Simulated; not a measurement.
System: Eu on Sr in SrMoO₄.

Structure:
```
CELL_PARAMETERS angstrom
-2.73090 2.73090 6.09390
2.73090 -2.73090 6.09390
2.73090 2.73090 -6.09390
ATOMIC_POSITIONS crystal
Sr 0.00000 0.00000 0.00000
Sr 0.75000 0.25000 0.50000
Mo 0.50000 0.50000 0.00000
Mo 0.25000 0.75000 0.50000
O 0.03560 0.43170 0.12840
O 0.44660 0.34270 0.62840
O 0.09270 0.96440 0.39610
O 0.56830 0.69660 0.60390
O 0.18170 0.55340 0.89610
O 0.71440 0.81830 0.37160
O 0.30340 0.90730 0.87160
O 0.65730 0.28560 0.10390
```

How it was computed, with an electronic-structure code: plane-wave DFT with PAW datasets, no spin-orbit coupling: charge states of a defect in a supercell, each relaxed, energies with the Fermi level at the host's valence band top, point-charge and alignment terms added, levels over that top; states with a carrier in a band of the host get no energy and no level, and a charge is named only where none of them lies lower; host gap over the whole zone. Level: PBE. Hubbard U_eff: Eu f 6 eV.

host atoms in supercell 24; wave cutoff 420 eV; k mesh 2×2×2; k shift (0.5, 0.5, 0.5) (mesh steps); xc grid 2; gaussian smearing 0.02 eV; start displacement 0.03 Å; electrons started on no chosen atoms; host gap 3.715 eV.

Describe the result: the energy relative to the neutral defect of each charge state against the Fermi level.

The stable charge changes at 1.26 eV (+1/0) above the valence band top. Of the charges run, the lowest is +1 at the valence band top, 0 at mid-gap and 0 at the conduction band bottom, 3.71 eV higher.

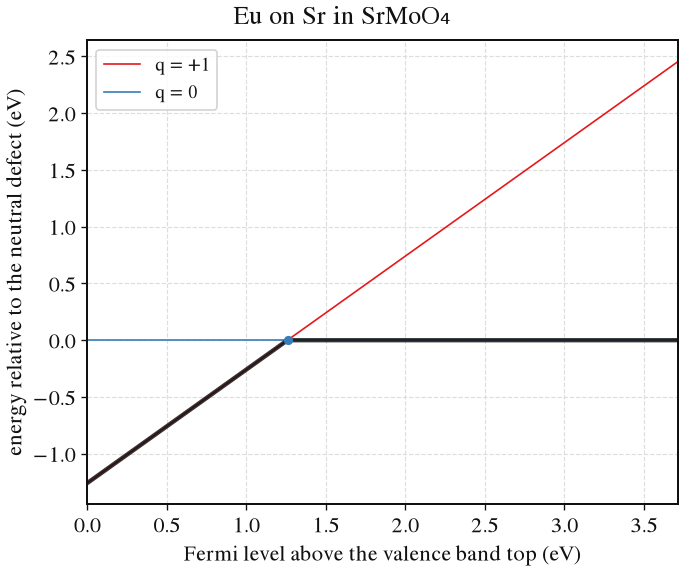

The thick line follows the lowest charge state; the axis spans the host's computed gap.

Limits of the calculation: open f or d shells may hold a state above the lowest; random start near the defect, other minima possible; small supercell.

Wall-clock times with 24 atoms in the input: PBE single point, 2 s; PBE+U relaxation (2 runs), 29 to 61 s each. They ran on 8 threads of Intel Xeon at 2.6 GHz (Ice Lake). Launch command: `dft run input.yaml --threads 8 --pin off --max-ram 14336MiB --backend cpu --events-out ev --progress --plain --runs-dir out`. The times give a sense of scale, and aren't a controlled comparison. The machines were shared, and the program was a development build.
